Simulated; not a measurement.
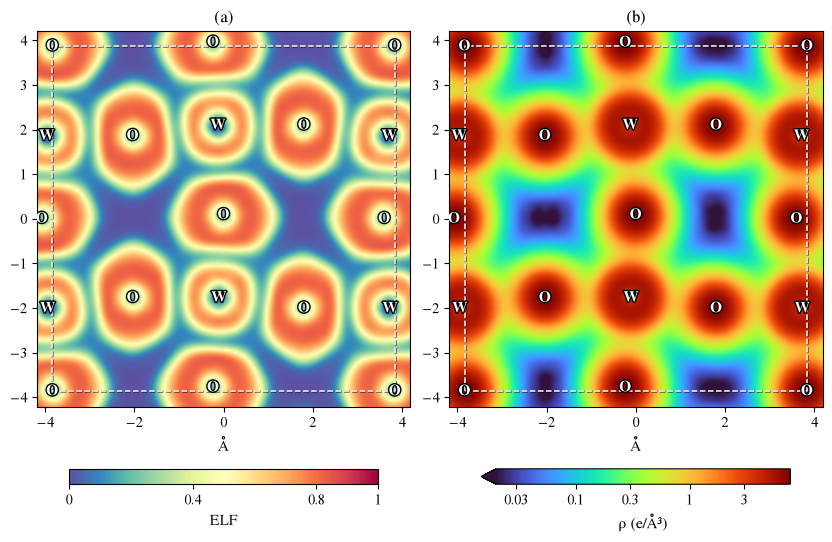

WO₃. (a) ELF; (b) valence charge density (pseudo) on the (010) plane of the conventional cell.

Space group Pbcn; a cell that goes back to a database of computed crystals (as listed there, or changed since), not necessarily the ambient phase; not relaxed (largest force 1.4 eV/Å); computed pressure about −12 GPa in this cell.

These are results of an electronic-structure code, DFT, r2SCAN, plane-wave PAW, default files, scalar-relativistic, not measurements.

Input

```
crystal:
  lattice:
    - [7.677599, 0.0, 0.0]
    - [0.0, 7.764183, 0.0]
    - [0.0, 0.0, 7.733746]
  atoms:
    - { symbol: W, position: [0.751307, 0.765039, 0.484532] }
    - { symbol: W, position: [0.251307, 0.734961, 0.515468] }
    - { symbol: W, position: [0.748693, 0.734961, 0.984532] }
    - { symbol: W, position: [0.248693, 0.765039, 0.015468] }
    - { symbol: W, position: [0.248693, 0.234961, 0.515468] }
    - { symbol: W, position: [0.748693, 0.265039, 0.484532] }
    - { symbol: W, position: [0.251307, 0.265039, 0.015468] }
    - { symbol: W, position: [0.751307, 0.234961, 0.984532] }
    - { symbol: O, position: [0.758075, 0.5034, 0.494473] }
    - { symbol: O, position: [0.258075, 0.9966, 0.505527] }
    - { symbol: O, position: [0.741925, 0.9966, 0.994473] }
    - { symbol: O, position: [0.241925, 0.5034, 0.005527] }
    - { symbol: O, position: [0.241925, 0.4966, 0.505527] }
    - { symbol: O, position: [0.741925, 0.0034, 0.494473] }
    - { symbol: O, position: [0.258075, 0.0034, 0.005527] }
    - { symbol: O, position: [0.758075, 0.4966, 0.994473] }
    - { symbol: O, position: [0.500065, 0.258024, 0.984838] }
    - { symbol: O, position: [6.5e-05, 0.241976, 0.015162] }
    - { symbol: O, position: [0.999935, 0.241976, 0.484838] }
    - { symbol: O, position: [0.499935, 0.258024, 0.515162] }
    - { symbol: O, position: [0.499935, 0.741976, 0.015162] }
    - { symbol: O, position: [0.999935, 0.758024, 0.984838] }
    - { symbol: O, position: [6.5e-05, 0.758024, 0.515162] }
    - { symbol: O, position: [0.500065, 0.741976, 0.484838] }
    - { symbol: O, position: [0.765374, 0.751219, 0.24453] }
    - { symbol: O, position: [0.265374, 0.251219, 0.25547] }
    - { symbol: O, position: [0.734626, 0.251219, 0.24453] }
    - { symbol: O, position: [0.234626, 0.248781, 0.75547] }
    - { symbol: O, position: [0.234626, 0.751219, 0.25547] }
    - { symbol: O, position: [0.734626, 0.748781, 0.74453] }
    - { symbol: O, position: [0.265374, 0.748781, 0.75547] }
    - { symbol: O, position: [0.765374, 0.248781, 0.74453] }
kpoints:
  mp_grid: { grid: [3, 3, 3] }
scf:
  occupations: { method: fermi_dirac, width: 0.02 }
hamiltonian:
  xc: r2scan
  pseudopotentials: { kind: paw }
output:
  forces: true
  stress: true
  populations: true
  efg: { quadrupole_moments_barn: { O: -0.02558 }, contact_densities: true }
  write_density: true
  write_potential: true
  elf: true
  volumetric_format: npy
```

Run with:

```sh
dft run input.yaml --threads 1 --pin off --max-ram 2560MiB --backend cpu --events-out ev --progress --plain --runs-dir out
```

Below, planes, directions and counts refer to the conventional cell (a = 7.68 Å, b = 7.76 Å, c = 7.73 Å, α = 90.00°, β = 90.00°, γ = 90.00°).

> Describe what can be read from this map.

The plane passes through W and O nuclei.
W–O (1.86 Å): ρ at the midpoint is about 1.3 e/Å³; the ELF peaks at about 0.80 in the valence shell of O, 0.6 Å from its nucleus, and drops to about 0.25 between the two atoms.
W–O (1.93 Å): the density is about 1.1 e/Å³ at the midpoint; the ELF peaks at about 0.80 in the valence shell of O, 0.6 Å from its nucleus, and drops to about 0.25 between the two atoms.
W–O (2.02 Å): ρ is about 0.82 e/Å³ halfway; the ELF peaks at about 0.85 in the valence shell of O, 0.6 Å from its nucleus, and drops to about 0.20 between the two atoms.
Between the atoms the lowest density in this plane is 0.02 e/Å³.
The features right at W lie inside the PAW spheres, where the map follows smoothed inner orbitals and isn't to be read closely.

Timing: the run behind this (32 atoms in its input) took 2.1 min of wall time on one thread of Arm Neoverse V2. The host was shared with other jobs. The program was a development build.
